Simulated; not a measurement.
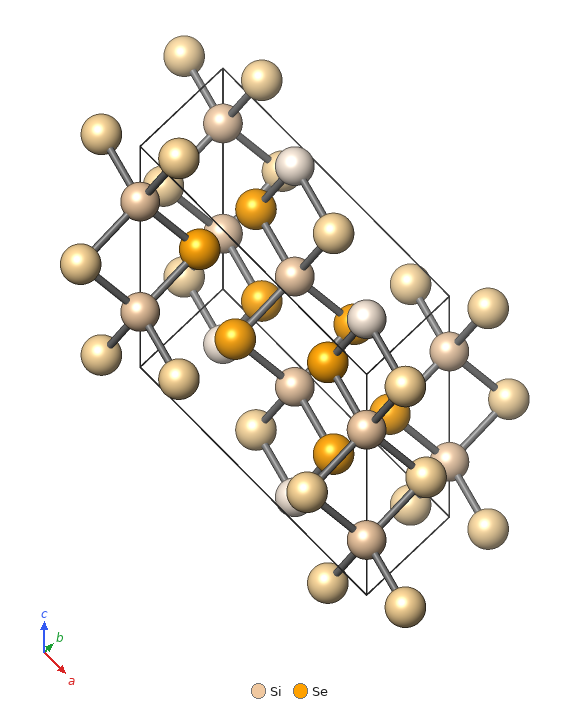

Crystal structure, ball-and-stick style, seen slightly off an axis. The conventional unit cell is outlined; an atom on or near a face, edge or corner is repeated at each equivalent position. Neighbours across the faces are drawn wherever a bond reaches them, in fainter colours.

SiSe$_{2}$, space group C2/c (No. 15), a = 8.229 Å, b = 9.595 Å, c = 5.785 Å, α = 90.00°, β = 133.75°, γ = 90.00°. The cell started as a structure listed in the Materials Project. The cell was then strained or its atoms displaced on purpose. It went into a calculation with the program.

This one geometry was computed with an electronic-structure code (DFT, plane waves, PAW) at three levels of theory: HSE06, PBE and r2SCAN.

### Which level gives the highest pressure at this volume, and what does that say about its equilibrium volume?

Highest: PBE (2.8 GPa), which points to the largest equilibrium volume. Lowest, with the smallest volume: HSE06 (1.1 GPa) and r2SCAN (1.1 GPa). Levels within 0.5 GPa of each other can't be told apart.

### How does the band gap change with the level of theory?

PBE: a gap of 1.65 eV, indirect; r2SCAN: a gap of 2.01 eV, indirect; HSE06: a gap of 2.58 eV, indirect.

### Collect the results in a table.

| level | cutoff (eV) | k-mesh of the run's cell | gap (eV) | pressure (GPa) |
| --- | --- | --- | --- | --- |
| HSE06 | 420 | 4×4×4 | 2.58 | 1.1 |
| PBE | 420 | 6×6×6 | 1.65 | 2.8 |
| r2SCAN | 500 | 6×6×6 | 2.01 | 1.1 |

Gaps are taken on the k-mesh or band path of each run.

Wall times with 6 atoms in the input: PBE single point, 4.2 s; r2SCAN single point, 8.9 s; HSE06 single point, 1.8 min. They ran on 4 threads of Intel Xeon 6975P-C (Granite Rapids). Launch command: `dft run input.yaml --threads 4 --pin off --max-ram 4608MiB --backend cpu --events-out ev --progress --plain --runs-dir out`. The times give a sense of scale, and aren't a controlled comparison. The hosts were shared with other jobs. The program was a development build.
